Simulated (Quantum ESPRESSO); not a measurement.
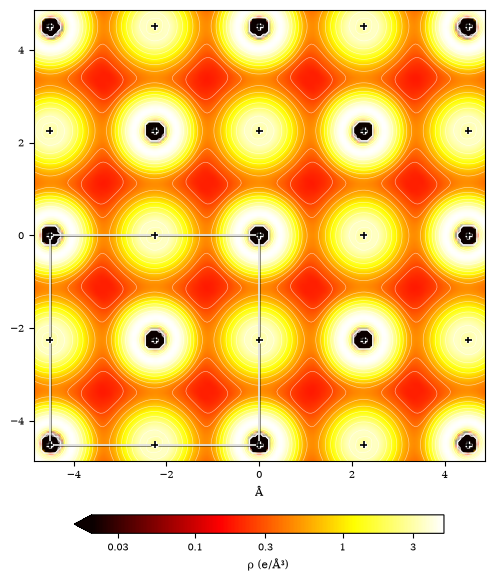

The valence charge density (pseudo) on a plane through atoms (crosses mark nuclei in the plane).

Theory: Kohn-Sham DFT of a periodic cell, PBEsol, GBRV 1.5 PBEsol in Quantum ESPRESSO 7.5.

Candidates:
A. HfN, a = 4.51 Å, b = 4.51 Å, c = 4.51 Å, α = 90.00°, β = 90.00°, γ = 90.00°. Space group Fm-3m; computed pressure about −3 GPa in this cell.
B. AlAs, a = 5.66 Å, b = 5.66 Å, c = 5.66 Å, α = 90.00°, β = 90.00°, γ = 90.00°. Space group F-43m.
C. MoS2, a = 3.18 Å, b = 3.18 Å, c = 17.33 Å, α = 90.00°, β = 90.00°, γ = 120.00°. Space group P-6m2; a cell that goes back to a database of computed crystals (as listed there, or changed since), not necessarily the ambient phase.

> Which candidate gave the map?

Candidate A: HfN on the (010) plane of the conventional cell, which holds Hf and N. Hf–N (2.26 Å): ρ is about 0.47 e/Å³ halfway. Hf–Hf (3.19 Å): ρ is about 0.18 e/Å³ halfway.

Run times: 3 timed runs behind this (PBEsol single point; inputs of 2 to 3 atoms) needed 8 to 43 s of wall time each, on 2 MPI ranks of Arm Neoverse V1 or Arm Neoverse V2. The hosts were shared with other jobs.
